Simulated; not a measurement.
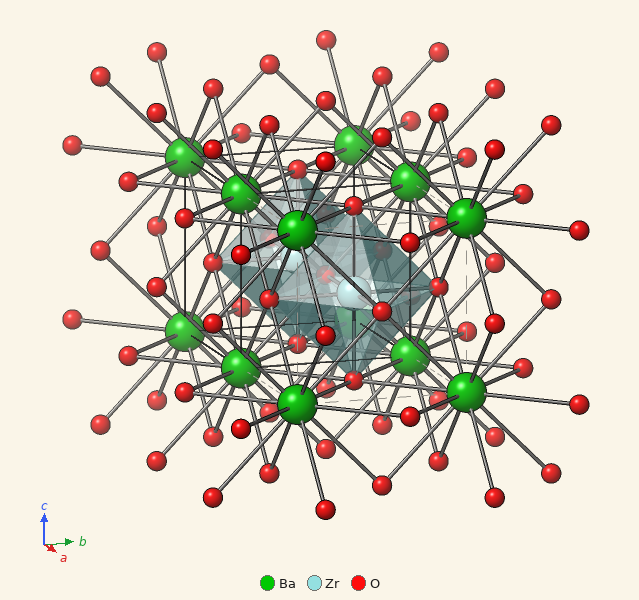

Polyhedral representation of a periodic structure, projected slightly off an axis. The solid box is one simulation cell, and 2×1×1 cells are shown. Some neighbours outside the box are added.

Input used:
```yaml
crystal:
  lattice:
    - [4.4170183569, 0.0, 0.0]
    - [0.0, 4.4170183569, 0.0]
    - [0.0, 0.0, 4.4170183569]
  atoms:
    - { symbol: Ba, position: [0.0, 0.0, 0.0] }
    - { symbol: Zr, position: [0.5, 0.5, 0.5] }
    - { symbol: O, position: [0.5, 0.0, 0.5] }
    - { symbol: O, position: [0.5, 0.5, 0.0] }
    - { symbol: O, position: [0.0, 0.5, 0.5] }
basis:
  ecutwfc: 420
kpoints:
  mp_grid: { grid: [6, 6, 6] }
hamiltonian:
  xc: pbe
scf:
  occupations: { method: gaussian, width: 0.02 }
output:
  forces: true
  stress: true
  eigenvalues: true
```
Run as:
```sh
dft run input.yaml --threads 1 --pin off --max-ram 2560MiB --backend cpu --events-out ev --progress --plain --runs-dir out
```

Theory: DFT PBE, scalar-relativistic, plane waves, PAW. Numerical settings: wavefunction cutoff 420 eV, 6×6×6 k-mesh, Gaussian smearing of 0.02 eV, no spin polarisation.

> Is the electronic structure metallic or gapped?

A semiconductor at this level, with a gap of 2.84 eV on the k-mesh (the true edges may lie between mesh points, so the gap can be somewhat smaller).

> How far is the cell from zero pressure?

The computed pressure is -14.7 GPa (stretched: it would shrink).

It derives from a structure listed in the Materials Project. Later steps of the study changed the cell or its atoms. It was run through an electronic-structure code as a DFT input.

At this level of theory the cell isn't at rest (stretched, at -15 GPa), so its distances can differ from those at equilibrium, the more so the softer the solid.

Timing: the PBE single point behind this (5 atoms in its input) took 3.3 s on one thread of AMD EPYC 7R43 (Zen 3), with a peak memory of 0.42 GiB. The host was shared, so the time is rough. The program was a development build.
